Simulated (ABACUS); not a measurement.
H: single-point calculation (part 2 of 2)

The same run, continued: H (2 atoms in the cell); Kohn-Sham DFT of a periodic cell, PBE, PseudoDojo NC SR 0.4.1 PBE standard, no spin polarisation (ABACUS 3.10.1); cutoff 1360.57 eV, 11×11×11 k-mesh, fermi-dirac of 0.05 eV. The structure derives from a Materials Project entry.

Geometry of the input (Å; fractional positions):
```
-1.6915  1.6915  2.0585
1.6915  -1.6915  2.0585
1.6915  1.6915  -2.0585
H  0.0901  0.0901  0.0000
H  0.9099  0.9099  0.0000
```

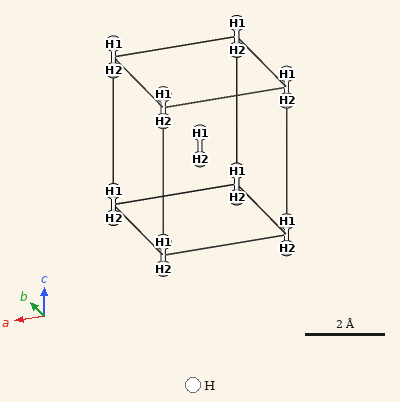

Figure 1. The input geometry (ball-and-stick view of the cell 2 times as large as that of the calculation, set on its symmetry axes, seen at an oblique angle; atoms are numbered from 1 in the order of the input).

The program's output, continued:
```
----------------------------------------------------------
 E_KohnSham     -2.2889040880        -31.1421377723
 E_Harris       -2.2563378467        -30.6990513286
 E_Fermi        -0.3061505892        -4.1653924598
----------------------------------------------------------

 LCAO ALGORITHM --------------- ION=   1  ELEC=   3--------------------------------

 Density error is 0.00900496669165
----------------------------------------------------------
     Energy           Rydberg                 eV
----------------------------------------------------------
 E_KohnSham     -2.2891173408        -31.1450392259
 E_Harris       -2.2887666520        -31.1402678596
 E_Fermi        -0.2773493160        -3.7735310336
----------------------------------------------------------

 LCAO ALGORITHM --------------- ION=   1  ELEC=   4--------------------------------

 Density error is 0.000622670616759
----------------------------------------------------------
     Energy           Rydberg                 eV
----------------------------------------------------------
 E_KohnSham     -2.2891175698        -31.1450423409
 E_Harris       -2.2888952100        -31.1420169813
 E_Fermi        -0.2774022908        -3.7742517937
----------------------------------------------------------

 LCAO ALGORITHM --------------- ION=   1  ELEC=   5--------------------------------

 Density error is 0.000245417967967
----------------------------------------------------------
     Energy           Rydberg                 eV
----------------------------------------------------------
 E_KohnSham     -2.2891175819        -31.1450425055
 E_Harris       -2.2892147658        -31.1463647612
 E_Fermi        -0.2772269748        -3.7718664959
----------------------------------------------------------

 LCAO ALGORITHM --------------- ION=   1  ELEC=   6--------------------------------

 Density error is 1.50071128726e-05
----------------------------------------------------------
     Energy           Rydberg                 eV
----------------------------------------------------------
 E_KohnSham     -2.2891175838        -31.1450425323
 E_Harris       -2.2891221286        -31.1451043675
 E_Fermi        -0.2772947096        -3.7727880763
----------------------------------------------------------

 LCAO ALGORITHM --------------- ION=   1  ELEC=   7--------------------------------

 Density error is 4.00502478231e-06
----------------------------------------------------------
     Energy           Rydberg                 eV
----------------------------------------------------------
 E_KohnSham     -2.2891175839        -31.1450425325
 E_Harris       -2.2891160502        -31.1450216659
 E_Fermi        -0.2772979771        -3.7728325318
----------------------------------------------------------

 LCAO ALGORITHM --------------- ION=   1  ELEC=   8--------------------------------

 Density error is 4.05325457363e-07
----------------------------------------------------------
     Energy           Rydberg                 eV
----------------------------------------------------------
 E_KohnSham     -2.2891175839        -31.1450425325
 E_Harris       -2.2891174284        -31.1450404175
 E_Fermi        -0.2772971400        -3.7728211427
----------------------------------------------------------

 LCAO ALGORITHM --------------- ION=   1  ELEC=   9--------------------------------

 Density error is 6.27978254846e-09
----------------------------------------------------------
     Energy           Rydberg                 eV
----------------------------------------------------------
 E_KohnSham     -2.2891175839        -31.1450425325
 E_KS(sigma->0) -2.2891175839        -31.1450425325
 E_Harris       -2.2891175861        -31.1450425625
 E_band         -1.3540793532        -18.4231947479
 E_one_elec     -0.9711005516        -13.2125008325
 E_Hartree      0.6551608397         8.9139205265
 E_xc           -1.3169726298        -17.9183318754
 E_Ewald        -0.6562052422        -8.9281303511
 E_entropy(-TS) 0.0000000000         0.0000000000
 E_descf        0.0000000000         0.0000000000
 E_exx          0.0000000000         0.0000000000
 E_Fermi        -0.2772970313        -3.7728196642
----------------------------------------------------------

 charge density convergence is achieved
 final etot is -31.145042532 eV
 EFERMI = -3.7728196642 eV

 STATE ENERGY(eV) AND OCCUPATIONS    NSPIN == 1
 1/126 kpoint (Cartesian) = 0.0000 0.0000 0.0000 (671 pws)
       1       -10.6976     0.00150263
       2        6.29399        0.00000
       3        8.67821        0.00000
       4        15.5784        0.00000
       5        15.5784        0.00000

 2/126 kpoint (Cartesian) = 0.026872 0.0000 -0.022082 (663 pws)
       1       -10.5980      0.0120210
       2        5.60936    3.86646e-84
       3        9.05933        0.00000
       4        14.9022        0.00000
       5        15.0621        0.00000

 3/126 kpoint (Cartesian) = 0.053744 0.0000 -0.044163 (669 pws)
       1       -10.3143      0.0120210
       2        4.27731    1.43667e-72
       3        9.57152        0.00000
       4        13.8622        0.00000
       5        14.0156        0.00000

 4/126 kpoint (Cartesian) = 0.080615 0.0000 -0.066245 (661 pws)
       1       -9.89932      0.0120210
       2        2.88206    1.88959e-60
       3        9.86819        0.00000
       4        12.8165        0.00000
       5        13.0237        0.00000

 5/126 kpoint (Cartesian) = 0.10749 0.0000 -0.088327 (659 pws)
       1       -9.46191      0.0120210
       2        1.71212    2.74384e-50
       3        9.95608        0.00000
       4        11.6771        0.00000
       5        12.4784        0.00000

 6/126 kpoint (Cartesian) = 0.13436 0.0000 -0.11041 (655 pws)
       1       -9.16976      0.0120210
       2        1.03111    2.25680e-44
       3        9.88973        0.00000
       4        10.9945        0.00000
       5        12.2191        0.00000

[... levels at 120 further k points ...]

 correction force for each atom along direction 1 is 2.22045e-16
 correction force for each atom along direction 2 is -2.46911e-16
 correction force for each atom along direction 3 is 1.72085e-15
------------------------------------------------------------------------------------------
 TOTAL-FORCE (eV/Angstrom)
------------------------------------------------------------------------------------------
                        H1         0.0000000000         0.0000000000         2.7773809733
                        H2         0.0000000000         0.0000000000        -2.7773809733
------------------------------------------------------------------------------------------

----------------------------------------------------------------
 TOTAL-STRESS (KBAR)
----------------------------------------------------------------
        -6.3684480953         0.0000000000        -0.0000000000
         0.0000000000        -6.3684480953         0.0000000000
        -0.0000000000        -0.0000000000       133.9553991203
----------------------------------------------------------------
 TOTAL-PRESSURE: 40.406168 KBAR

 --------------------------------------------
 !FINAL_ETOT_IS -31.1450425324588771 eV
 --------------------------------------------
```

Standard output:
```
ABACUS v3.10.1

               Atomic-orbital Based Ab-initio Computation at UStc

 UNIFORM GRID DIM        : 40 * 40 * 40
 UNIFORM GRID DIM(BIG)   : 8 * 8 * 8
 ---------------------------------------------------------
 Self-consistent calculations for electrons
 ---------------------------------------------------------
 SPIN    KPOINTS         PROCESSORS  THREADS     NBASE
 1       126             4           4           10
 ---------------------------------------------------------
 Use Systematically Improvable Atomic bases
 ---------------------------------------------------------
 ELEMENT ORBITALS        NBASE       NATOM       XC
 H       2s1p-6au        5           2
 ---------------------------------------------------------
 Initial plane wave basis and FFT box
 ---------------------------------------------------------
 -------------------------------------------
 SELF-CONSISTENT :
 -------------------------------------------
 START CHARGE      : atomic
 ITER       ETOT/eV          EDIFF/eV         DRHO
 GE1     -3.11507260e+01   0.00000000e+00   2.8138e-01
 GE2     -3.11421378e+01   8.58823246e-03   9.2825e-02
 GE3     -3.11450392e+01  -2.90145356e-03   9.0050e-03
 GE4     -3.11450423e+01  -3.11500179e-06   6.2267e-04
 GE5     -3.11450425e+01  -1.64629195e-07   2.4542e-04
 GE6     -3.11450425e+01  -2.67710106e-08   1.5007e-05
 GE7     -3.11450425e+01  -1.78152606e-10   4.0050e-06
 GE8     -3.11450425e+01  -6.62218947e-12   4.0533e-07
 GE9     -3.11450425e+01   2.59812178e-13   6.2798e-09
----------------------------------------------------------------
 TOTAL-STRESS (KBAR)
----------------------------------------------------------------
        -6.3684480953         0.0000000000        -0.0000000000
         0.0000000000        -6.3684480953         0.0000000000
        -0.0000000000        -0.0000000000       133.9553991203
----------------------------------------------------------------
 TOTAL-PRESSURE: 40.406168 KBAR
```

File mulliken.txt:
```
 0
CALCULATE THE MULLIkEN ANALYSIS FOR EACH ATOM
 Total charge:	2
Decomposed Mulliken populations
0                              Zeta of H              Spin 1
s                                      0              0.9573
s                                      1              0.0120
SUM OVER M+Zeta                                       0.9694

pz                                     0              0.0175
px                                     0              0.0096
py                                     0              0.0035
SUM OVER M                                            0.0306
SUM OVER M+Zeta                                       0.0306

SUM OVER M+Zeta+L                                     1.0000

Total Charge on atom:                  H              1.0000


1                              Zeta of H              Spin 1
s                                      0              0.9573
s                                      1              0.0120
SUM OVER M+Zeta                                       0.9694

pz                                     0              0.0175
px                                     0              0.0096
py                                     0              0.0035
SUM OVER M                                            0.0306
SUM OVER M+Zeta                                       0.0306

SUM OVER M+Zeta+L                                     1.0000

Total Charge on atom:                  H              1.0000
```

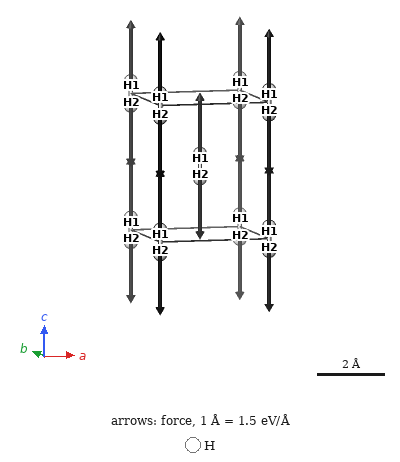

Figure 2. Forces on the atoms as black arrows (ball-and-stick view of the cell 2 times as large as that of the calculation, set on its symmetry axes, seen slightly off an axis; atoms are numbered from 1 in the order of the input). The largest act on H1, H2 (2.78 eV/Å). The geometry is not a stationary point of this energy.

Results in brief:

- outcome: converged
- space group (tolerance 0.01 Å): I4/mmm (139)
- electrons treated: 2
- free energy: −31.1450 eV
- Fermi energy: −3.773 eV
- gap on the k-point mesh: 9.30 eV
- pressure: 4.04 GPa
- largest force (length of the vector): 2.777 eV/Å

Points of doubt noted for this run: home made orbitals.

Hardware: 4 MPI ranks of AMD EPYC 7B13 (Zen 3). The host was shared with other jobs.
